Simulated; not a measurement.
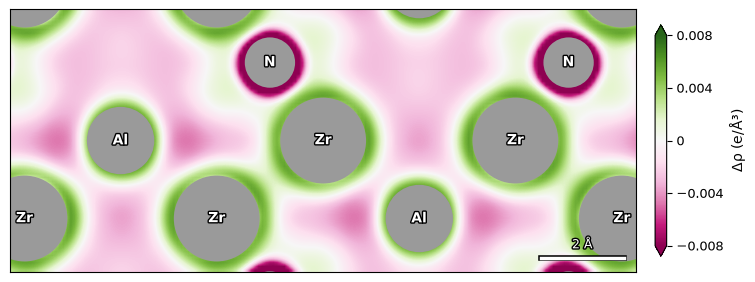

Zr2AlN: difference of two self-consistent densities at the same geometry, ρ(LDA) − ρ(PBE), on the (110) plane of the conventional cell. Grey discs cover the cores, where the PAW densities can't be compared. Cores are masked to 1.0 Å (Zr), 0.8 Å (Al) and 0.6 Å (N).

Space group P6_3/mmc. The cell comes from a database of computed structures, not from a measurement.

Both runs: unnamed code, scalar-relativistic, plane waves and PAW, same cutoff, k-points and PAW files (made with PBE).

**What differs between the two levels of theory?**

Against PBE, and outside the masked cores, the largest gain lies at the edge of the masked core of Zr, and the largest loss lies at the edge of the masked core of N.
- Bader charges are Zr +1.35, Al −0.83 and N −1.87 e with PBE and Zr +1.28, Al −0.73 and N −1.83 e with LDA.
- At this volume the pressure is −1 GPa with PBE and −9 GPa with LDA.

Two timed runs behind this (inputs of 8 atoms) needed 44 s of wall time each, on 2 threads of Arm Neoverse N1. The hosts were shared with other jobs. The program was a development build.
